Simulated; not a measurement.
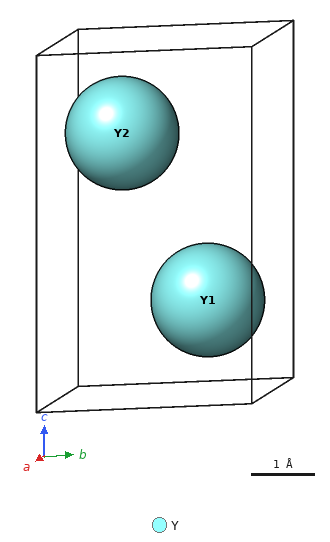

**Figure 1.** The structure as given in the input (spheres-only view of the cell of the calculation, seen slightly off an axis; atoms are numbered from 1 in the order of the input).

**Run report: Y, band-structure calculation**

Y (P6₃/mmc, 2 atoms in the cell), computed with DFT, PBE, PAW with the program's default frozen-core files, scalar-relativistic, no spin polarisation.

The structure derives from an entry of the Crystallography Open Database. It belongs to a series of runs on one base structure; here: PAW files in place of LAPW. Figures and captions count atoms from 1; the log counts them from 0 in places.

## The input
```yaml
crystal:
  lattice:
    - [3.6514992371, 0.0, 0.0]
    - [-1.8257496185, 3.1622911012, 0.0]
    - [0.0, 0.0, 5.7474]
  atoms:
    - { symbol: "Y", position: [0.3333333333, 0.6666666667, 0.25] }
    - { symbol: "Y", position: [0.6666666667, 0.3333333333, 0.75] }
kpoints:
  mp_grid: { grid: [12, 12, 7] }
  band_path:
    path:
      - [0.0, 0.0, 0.0]
      - [0.5, 0.0, 0.0]
      - [0.3333333333, 0.3333333333, 0.0]
      - [0.0, 0.0, 0.0]
      - [0.0, 0.0, 0.5]
      - [0.5, 0.0, 0.5]
      - [0.3333333333, 0.3333333333, 0.5]
      - [0.0, 0.0, 0.5]
      - [0.5, 0.0, 0.5]
    npoints: 14
scf:
  occupations: { method: fermi_dirac, width: 0.08 }
hamiltonian:
  xc: pbe
  pseudopotentials: { kind: paw }
output:
  forces: true
  stress: true
  eigenvalues: true
  efg: { contact_densities: true }
  populations: true
  bader: true
  dos: { projected: true, de: 0.2, e_range: [-14, 8] }
  write_density: true
  write_potential: true
  elf: true
  volumetric_format: npy
```

Machine: 1 thread of Arm Neoverse V2, 24 GiB of memory available, shared host.

Launched with:
```bash
dft run input.yaml --threads 1 --pin off --max-ram 2048MiB --backend cpu --events-out ev --progress --plain --runs-dir out
```

## Output
```
Y: output.efg is read without spin–orbit coupling, which moves field gradients at and beside such atoms by some per cent and up to a factor of two; PAW files take it under magnetization.noncollinear and magnetization.spin_orbit
Engine: dft, aarch64-unknown-linux-gnu
Pseudopotentials: kind: paw
Pseudopotential: Y, paw, valence charge 11, recommended cutoff 420 eV (normal), Y.paw
Functional definition: PBE
  parameter kappa = 0.804
  parameter beta = 0.06672455060314922
  exchange = pbe_x(kappa = kappa, mu = beta*pi^2/3)
  correlation = pbe_c(beta = beta)
Crystal: 2 atoms, lattice volume = 66.366 Å³
Basis set: ecut = 420 eV, 1291 PW (Γ), exchange–correlation on 50×50×80 points (8 copies of the dense FFT grid, shifted against one another)
Bands: 15, of which v1, the nominal top of the filled ones, is band 11 counted from 1 (10 counted from 0)
Symmetry: 24 space group operations
Space group: P63/mmc (ITA 194), of the structure as read, at distance tolerance 4.0e-5 Å
k-points: 76 of 1008
Non-local potential: Y, projectors of the file, l = 0: 3, l = 1: 2, l = 2: 2, l = 3: 1
PAW form: soft (Blöchl's): semilocal exchange-correlation on the pseudo side does not see the compensation charge
PAW one-centre angular grid: Y, 590 points (default); XC on 64 Gauss nodes
Initial density: superposition of atomic densities (neutral atoms: chi_scale 0, normalization atom), corrected by the library's trained network
Initial wavefunctions: pseudopotential atomic-orbital guess
Functional: x = pbe(κ = 0.804, μ = 0.2195149727645171), c = pbe(β = 0.06672455060314922)
SCF iter   1: F=—  HF=-7697.374861 eV  |F-HF|=—  |Δ(HF+E_count)|=         —  Δρ=1.61e-3  dr2=1.32e-3  ethr=1.77e-3  ⟨swp⟩=4.4  Hψ=4994  notcnv=0
preconditioner: auto → Kerker (q_TF=auto, 2.270 Å⁻¹)  [metal: Δε(μ)=0.007 eV  Ē_g=2.514 eV  σ=0.080 eV  W_gap=0.02  n_scr=22 (ndim 8)  ℏωp=11.2 eV  f_vac=0.000  D(μ)=4.06/eV (n_scr^D=36)]
SCF iter   2: F=—  HF=-7697.375381 eV  |F-HF|=—  |Δ(HF+E_count)|=   5.20e-4  Δρ=1.05e-3  dr2=5.51e-4  ethr=5.98e-6  ⟨swp⟩=2.2  Hψ=2598  notcnv=0
SCF iter   3: F=—  HF=-7697.375770 eV  |F-HF|=—  |Δ(HF+E_count)|=   3.89e-4  Δρ=2.34e-4  dr2=4.70e-5  ethr=2.50e-6  ⟨swp⟩=2.2  Hψ=1471  notcnv=0
SCF iter   4: F=—  HF=-7697.375750 eV  |F-HF|=—  |Δ(HF+E_count)|=   2.02e-5  Δρ=1.35e-4  dr2=8.11e-6  ethr=2.13e-7  ⟨swp⟩=2.5  Hψ=1683  notcnv=0
iter 5 did not close the SCF: its close was put off for the readings that it lacked (scf_convergence_deferred on its scf_iter line)
SCF iter   5: F=-7697.375751 eV  HF=-7697.375751 eV  |F-HF|=1.95e-8  |Δ(HF+E_count)|=   5.66e-7  Δρ=1.14e-5  dr2=4.68e-8  ethr=3.68e-8  ⟨swp⟩=2.0  Hψ=1825  notcnv=0
SCF iter   6: F=-7697.375751 eV  HF=-7697.375751 eV  |F-HF|=5.52e-9  |Δ(HF+E_count)|=   2.83e-8  Δρ=4.15e-6  dr2=8.76e-9  ethr=2.13e-10  ⟨swp⟩=4.8  Hψ=6244  notcnv=0
SCF 1 converged in 6 iterations: F = -7697.375751 eV  dr2 = 8.76e-9
  greatest PAW one-centre occupation: 0.994 electrons in one spin orbital (limit 2), on the Y atom at site 1 (counted from 0), in its partial waves of l = 0
```

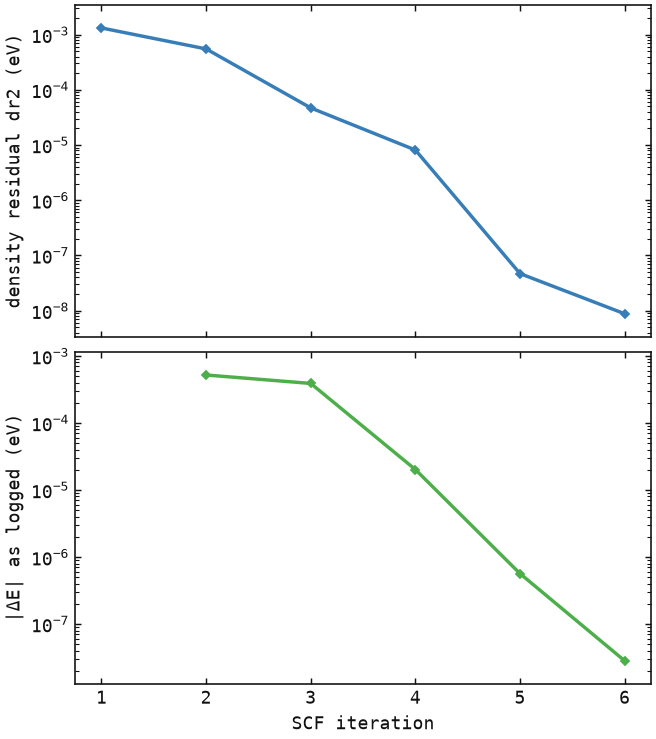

**Figure 2.** Convergence of the self-consistent field: density residual dr2 and size of the energy change against the SCF iteration. The residual falls at every step.

```
NSCF: frozen V_eff on 113 k-points
SCF converged after 6 iterations
Free energy (F): -7697.375751 eV
Harris-Foulkes:  -7697.375751 eV  (|F-HF|=5.52e-9)
Internal energy: -7697.292627 eV  (E = F + TS)
E sigma→0 (E₀):  -7697.334189 eV
Entropy (-TS):   -0.083124 eV (-41.562 meV/atom)
Fermi energy:    9.219966 eV
--- Per-component energies (eV) ---
  E_band       = -246.576357
  E_kinetic    = 608.491381
  E_local      = -1235.986796  (includes V_loc(G=0)·N_el)
  E_nonlocal   = 100.188191
  E_hartree    = 391.971323
  E_xc         = -345.583430
  E_vxc        = -396.679070  (∫ρ·V_xc dr)
  E_paw        = -5650.697466  (= ΣΔE_a)
  E_vpaw       = -106.529669  (= ΣTr[D̂ρ^β])
  E_aug_tail   = 0.000007  (compensation charges beyond the density's cutoff)
  E_ewald      = -1565.675837
  E_smearing   = -0.083124  (= −TS)
  E_closure    = -0.000000  (closes the sum)
  Σ components = -7697.375751   (vs F -7697.375751, Δ=0.00e0)
--- Forces (eV/Å), atoms counted from 1 ---
  atom   1  Y      0.00000000    -0.00000000     0.00000000
  atom   2  Y     -0.00000000     0.00000000    -0.00000000
  max |Σ_I F_I| component: 1.85e-17 eV/Å
--- Stress (GPa, compression-positive) ---
       -0.128043       0.000000       0.000000
        0.000000      -0.128043      -0.000000
        0.000000      -0.000000      -0.666134
  P = ⅓ Tr σ = -0.3074 GPa (-3.074 kbar)
--- PAW observables at the nuclei: V_zz in 10²¹ V/m², potentials from the cell's mean, atoms counted from 1 ---
  atom   1  Y  V_zz =    +2.713605   η = 0.0000   by run symmetry: allowed
            electrostatic potential = -5714.203752 V   contact ρ = 443910.670677 e/Å³
  atom   2  Y  V_zz =    +2.713605   η = 0.0000   by run symmetry: allowed
            electrostatic potential = -5714.203752 V   contact ρ = 443910.670677 e/Å³
--- Band table (eV; the first three rows and the last of 76) ---
  k-point 0: bands = ["-33.4577", "-33.3880", "-13.7332", "-13.2720", "-13.2720", "-13.1868", "-13.1868", "-13.1596", "4.5864", "7.3856", "10.0487", "10.9683", "10.9683", "11.2370", "11.5594"]
  k-point 1: bands = ["-33.4542", "-33.3915", "-13.7063", "-13.2678", "-13.2678", "-13.1911", "-13.1911", "-13.1896", "4.7173", "7.2828", "9.9451", "10.8980", "10.8980", "11.1092", "11.4496"]
  k-point 2: bands = ["-33.4446", "-33.4012", "-13.6300", "-13.2727", "-13.2560", "-13.2560", "-13.2029", "-13.2029", "5.0937", "6.9250", "9.8466", "10.7725", "10.8162", "10.8162", "11.2096"]
  k-point 75: bands = ["-33.3845", "-33.3845", "-13.6095", "-13.6095", "-13.5000", "-13.4588", "-13.2614", "-13.2614", "8.8159", "8.8382", "8.8382", "8.8565", "9.6532", "9.6532", "11.7506"]
--- Löwdin populations: 2 sites ---
  site symbol       q [e]
     0      Y     10.9350
     1      Y     10.9350
  spilling = 0.005910 (of n_electrons = 22.000000)
--- Bader charges: 2 sites ---
  site symbol  charge [e]  shift [e] shared [e]
     0      Y      0.0827     0.0000     0.0000
     1      Y      0.0827     0.0000     0.0000
  maxima off the nuclei: 2, with 0.1654 electrons
  on the straight line to a nucleus their density falls by 3.6e-4 of itself; PAW files or a low cutoff
  can make one that falls by little (a run on other files and one at a higher cutoff tell): if they did, read the shared
  charge, to which what the maxima have on the atom's side is counted
  estimated error of the sums over rays = 3.3e-4 e
```

## File bader_charges.tsv
```
# site	symbol	x_ang	y_ang	z_ang	partial_charge_e	electrons	volume_ang3	relative_density_drop	shared_charge_e	partial_wave_shift_e
# quadrature_error_electrons = 3.3e-4
0	Y	0.0000	2.1082	1.4369	0.08269	38.91731	32.38	-	0.00000	0.00000
1	Y	1.8257	1.0541	4.3106	0.08269	38.91731	32.38	-	0.00000	0.00000
-	-	-1.8258	1.0541	1.4368	-0.08269	0.08269	0.80	3.61e-4	-	-
-	-	0.0000	2.1082	-1.4369	-0.08269	0.08269	0.80	3.61e-4	-	-
```

## File dos.tsv
```
# E-E_F[eV]	g_bin_mean(E)[states/eV]	N(E)
# format = dft-dos/2
# fermi_ev = 9.219966
# fermi_mp_grid = 12 12 7
# fermi_mp_shift = 0 0 0
# tetrahedron_fermi_ev = 9.213381
# g_bin_mean(E): the states in a bin one row spacing wide, centred on E, divided by that spacing. States that the method places at a single energy (under output.dos.method: tetrahedron, those of a tetrahedron whose four corners have one energy) are counted whole in the row whose bin holds that energy (on the edge of two bins, in the lower row). The sum of g_bin_mean over a run of rows, times the row spacing, is the number of states from half a spacing under the first of them to half a spacing over the last (a plain sum, not the trapezoid rule).
-14.000000	0.000000e0	1.600000e1
-13.800000	0.000000e0	1.600000e1
-13.600000	0.000000e0	1.600000e1
-13.400000	0.000000e0	1.600000e1
-13.200000	0.000000e0	1.600000e1
-13.000000	0.000000e0	1.600000e1
-12.800000	0.000000e0	1.600000e1
-12.600000	0.000000e0	1.600000e1
-12.400000	0.000000e0	1.600000e1
-12.200000	0.000000e0	1.600000e1
-12.000000	0.000000e0	1.600000e1
-11.800000	0.000000e0	1.600000e1
-11.600000	0.000000e0	1.600000e1
-11.400000	0.000000e0	1.600000e1
-11.200000	0.000000e0	1.600000e1
-11.000000	0.000000e0	1.600000e1
-10.800000	0.000000e0	1.600000e1
-10.600000	0.000000e0	1.600000e1
-10.400000	0.000000e0	1.600000e1
-10.200000	0.000000e0	1.600000e1
-10.000000	0.000000e0	1.600000e1
-9.800000	0.000000e0	1.600000e1
-9.600000	0.000000e0	1.600000e1
-9.400000	0.000000e0	1.600000e1
-9.200000	0.000000e0	1.600000e1
-9.000000	0.000000e0	1.600000e1
-8.800000	0.000000e0	1.600000e1
-8.600000	0.000000e0	1.600000e1
-8.400000	0.000000e0	1.600000e1
-8.200000	0.000000e0	1.600000e1
-8.000000	0.000000e0	1.600000e1
-7.800000	0.000000e0	1.600000e1
-7.600000	0.000000e0	1.600000e1
-7.400000	0.000000e0	1.600000e1
-7.200000	0.000000e0	1.600000e1
-7.000000	0.000000e0	1.600000e1
-6.800000	0.000000e0	1.600000e1
-6.600000	0.000000e0	1.600000e1
-6.400000	0.000000e0	1.600000e1
-6.200000	0.000000e0	1.600000e1
-6.000000	0.000000e0	1.600000e1
-5.800000	0.000000e0	1.600000e1
-5.600000	0.000000e0	1.600000e1
-5.400000	0.000000e0	1.600000e1
-5.200000	0.000000e0	1.600000e1
-5.000000	0.000000e0	1.600000e1
-4.800000	0.000000e0	1.600000e1
-4.600000	1.725627e-2	1.600005e1
-4.400000	1.189558e-1	1.601421e1
-4.200000	1.819592e-1	1.604363e1
-4.000000	2.334054e-1	1.608596e1
-3.800000	2.829355e-1	1.613728e1
-3.600000	3.411987e-1	1.619920e1
-3.400000	4.237816e-1	1.627750e1
-3.200000	4.487074e-1	1.636401e1
-3.000000	4.760913e-1	1.645643e1
-2.800000	5.699423e-1	1.655846e1
-2.600000	6.699228e-1	1.668308e1
-2.400000	7.785472e-1	1.682781e1
-2.200000	9.321738e-1	1.699652e1
-2.000000	1.205283e0	1.720668e1
-1.800000	1.825606e0	1.749293e1
-1.600000	1.860155e0	1.789175e1
-1.400000	1.911198e0	1.827250e1
-1.200000	2.057604e0	1.864706e1
-1.000000	2.345920e0	1.910631e1
-0.800000	2.301656e0	1.956666e1
-0.600000	2.515163e0	2.007895e1
-0.400000	2.650516e0	2.053484e1
-0.200000	3.633694e0	2.114604e1
0.000000	4.600554e0	2.203654e1
0.200000	3.649802e0	2.289892e1
0.400000	1.741590e0	2.338982e1
0.600000	1.662086e0	2.372290e1
0.800000	1.842155e0	2.405759e1
1.000000	3.517301e0	2.452771e1
1.200000	4.980712e0	2.545345e1
1.400000	4.626855e0	2.647473e1
1.600000	3.677674e0	2.729619e1
1.800000	3.281118e0	2.791250e1
2.000000	4.244380e0	2.868026e1
2.200000	2.850892e0	2.943777e1
2.400000	1.490089e0	2.984516e1
2.600000	5.311877e-2	3.000000e1
2.800000	0.000000e0	3.000000e1
3.000000	0.000000e0	3.000000e1
3.200000	0.000000e0	3.000000e1
3.400000	0.000000e0	3.000000e1
3.600000	0.000000e0	3.000000e1
3.800000	0.000000e0	3.000000e1
4.000000	0.000000e0	3.000000e1
4.200000	0.000000e0	3.000000e1
4.400000	0.000000e0	3.000000e1
4.600000	0.000000e0	3.000000e1
4.800000	0.000000e0	3.000000e1
5.000000	0.000000e0	3.000000e1
5.200000	0.000000e0	3.000000e1
5.400000	0.000000e0	3.000000e1
5.600000	0.000000e0	3.000000e1
5.800000	0.000000e0	3.000000e1
6.000000	0.000000e0	3.000000e1
6.200000	0.000000e0	3.000000e1
6.400000	0.000000e0	3.000000e1
6.600000	0.000000e0	3.000000e1
6.800000	0.000000e0	3.000000e1
7.000000	0.000000e0	3.000000e1
7.200000	0.000000e0	3.000000e1
7.400000	0.000000e0	3.000000e1
7.600000	0.000000e0	3.000000e1
7.800000	0.000000e0	3.000000e1
8.000000	0.000000e0	3.000000e1
```

## File rho_z.tsv
```
# z_ang	rho[e/angstrom^3]
# format = dft-planar-average/11
# lattice	3.651499237	-0.000000000	0.000000000
# lattice	-1.825749619	3.162291101	0.000000000
# lattice	0.000000000	0.000000000	5.747400000
# sites	2
# site	39	0.000000000	2.108194067	1.436850000
# site	39	1.825749619	1.054097034	4.310550000
0.000000	9.984308e-2
0.143685	1.026075e-1
0.287370	1.127339e-1
0.431055	1.362170e-1
0.574740	1.833678e-1
0.718425	2.637112e-1
0.862110	3.753439e-1
1.005795	4.974047e-1
1.149480	5.982337e-1
1.293165	6.575394e-1
1.436850	6.757576e-1
1.580535	6.575394e-1
1.724220	5.982337e-1
1.867905	4.974047e-1
2.011590	3.753439e-1
2.155275	2.637112e-1
2.298960	1.833678e-1
2.442645	1.362170e-1
2.586330	1.127339e-1
2.730015	1.026075e-1
2.873700	9.984308e-2
3.017385	1.026075e-1
3.161070	1.127339e-1
3.304755	1.362170e-1
3.448440	1.833678e-1
3.592125	2.637112e-1
3.735810	3.753439e-1
3.879495	4.974047e-1
4.023180	5.982337e-1
4.166865	6.575394e-1
4.310550	6.757576e-1
4.454235	6.575394e-1
4.597920	5.982337e-1
4.741605	4.974047e-1
4.885290	3.753439e-1
5.028975	2.637112e-1
5.172660	1.833678e-1
5.316345	1.362170e-1
5.460030	1.127339e-1
5.603715	1.026075e-1
```

## File v_z.tsv
```
# z_ang	v_es[eV]	v_tot[eV]
# format = dft-planar-average/11
# xc	pbe
# density_cutoff_ev	1680
# datasets	Y=:simpson_from_first_knot:soft
# lattice	3.651499237	-0.000000000	0.000000000
# lattice	-1.825749619	3.162291101	0.000000000
# lattice	0.000000000	0.000000000	5.747400000
# sites	2
# site	39	0.000000000	2.108194067	1.436850000
# site	39	1.825749619	1.054097034	4.310550000
0.000000	1.004122e1	2.286279e0
0.143685	9.852691e0	2.109854e0
0.287370	9.287677e0	1.456857e0
0.431055	8.264264e0	1.458617e-1
0.574740	6.585296e0	-2.020548e0
0.718425	4.301648e0	-4.950511e0
0.862110	1.797389e0	-8.169950e0
1.005795	-4.947467e-1	-1.114993e1
1.149480	-2.274136e0	-1.348268e1
1.293165	-3.384837e0	-1.494590e1
1.436850	-3.760520e0	-1.543978e1
1.580535	-3.384837e0	-1.494590e1
1.724220	-2.274136e0	-1.348268e1
1.867905	-4.947467e-1	-1.114993e1
2.011590	1.797389e0	-8.169950e0
2.155275	4.301648e0	-4.950511e0
2.298960	6.585296e0	-2.020548e0
2.442645	8.264264e0	1.458617e-1
2.586330	9.287677e0	1.456857e0
2.730015	9.852691e0	2.109854e0
2.873700	1.004122e1	2.286279e0
3.017385	9.852691e0	2.109854e0
3.161070	9.287677e0	1.456857e0
3.304755	8.264264e0	1.458617e-1
3.448440	6.585296e0	-2.020548e0
3.592125	4.301648e0	-4.950511e0
3.735810	1.797389e0	-8.169950e0
3.879495	-4.947467e-1	-1.114993e1
4.023180	-2.274136e0	-1.348268e1
4.166865	-3.384837e0	-1.494590e1
4.310550	-3.760520e0	-1.543978e1
4.454235	-3.384837e0	-1.494590e1
4.597920	-2.274136e0	-1.348268e1
4.741605	-4.947467e-1	-1.114993e1
4.885290	1.797389e0	-8.169950e0
5.028975	4.301648e0	-4.950511e0
5.172660	6.585296e0	-2.020548e0
5.316345	8.264264e0	1.458617e-1
5.460030	9.287677e0	1.456857e0
5.603715	9.852691e0	2.109854e0
```

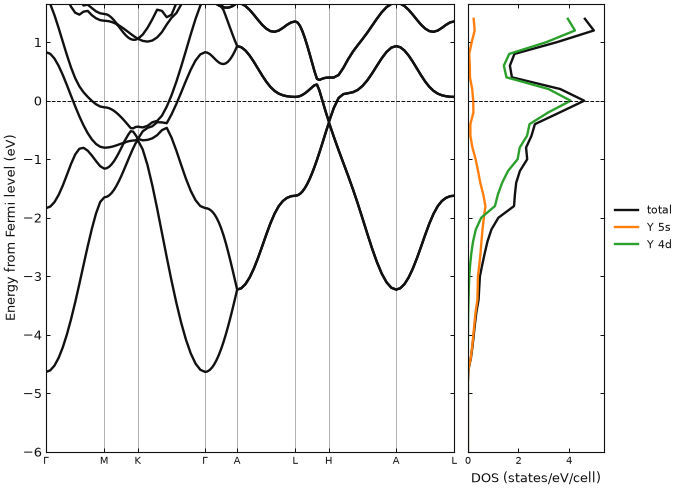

**Figure 3.** Band structure along Γ–M–K–Γ–A–L–H–A–L and density of states (projected on Löwdin-orthogonalised atomic shells), with energies from the Fermi level. Bands cross the Fermi level: a metal at this level of theory.

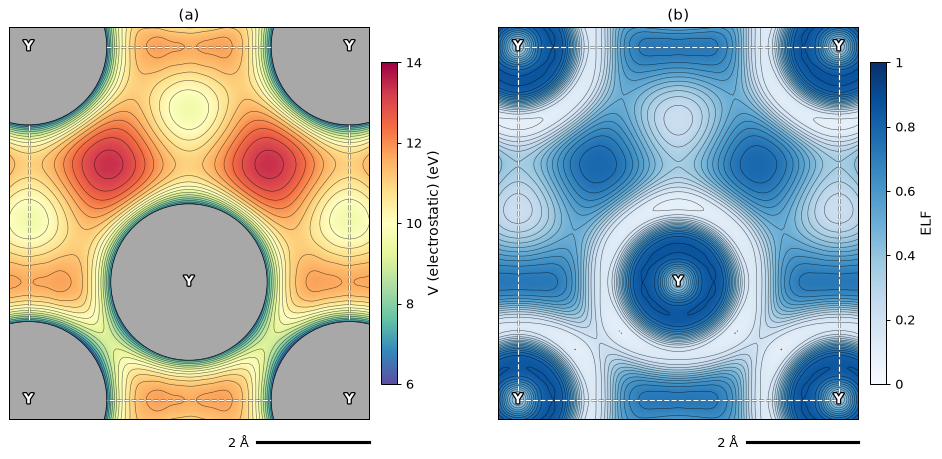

**Figure 4.** (a) electrostatic potential (local pseudopotential plus Hartree) felt by an electron; (b) ELF on the (110) plane of the conventional cell. Grey discs, where drawn, cover atomic cores. Atoms in the plane: Y. Y–Y (3.56 Å): the ELF is about 0.20 at the midpoint (no shared electron pair).  The strong features right at Y lie inside the PAW spheres (semicore, d or f shells) and say nothing about bonding. Outside the cores the potential energy rises away from the atoms and is highest about 2.5 Å from the nearest atoms; outside the discs it spans about 7 eV, and its zero is arbitrary. The fields are those of the smooth PAW valence density.

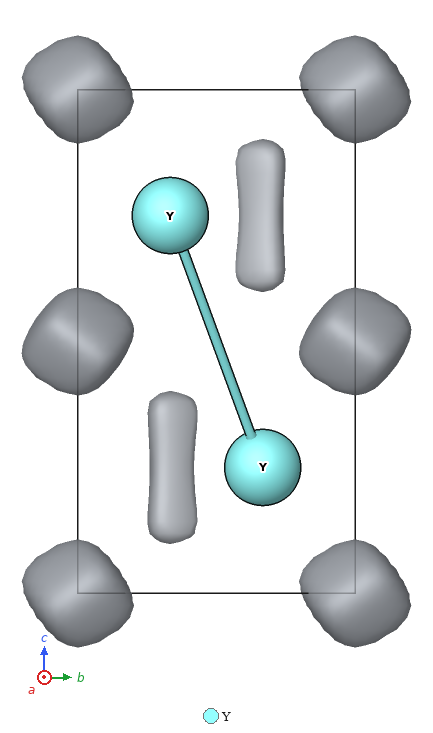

**Figure 5.** Isosurface of the electron localisation function at 0.65 (grey), seen along the a axis. Core shells and regions of very low density are left out. Sticks mark near contacts. The outline is the cell set on symmetry axes. Values along some short contacts: Y–Y (3.56 Å): the ELF is about 0.20 at the midpoint (no shared electron pair). Y–Y (3.65 Å): the ELF is about 0.25 at the midpoint; no shared electron pair.

## Results in brief

| quantity | value |
| --- | --- |
| outcome | converged |
| space group (tolerance 0.01 Å) | P6₃/mmc (194) |
| electrons treated | 22 |
| free energy | −7697.3758 eV |
| Fermi energy | 9.220 eV |
| pressure | −0.31 GPa |
| field gradient V_zz (10²¹ V/m²) | Y 2.71, Y 2.71 |
| electronic character | metal |
| largest force (length of the vector) | under 0.001 eV/Å |
| wall time | 17 s |
| peak memory | 0.38 GiB |

The program warns: the field gradients leave out spin–orbit coupling.
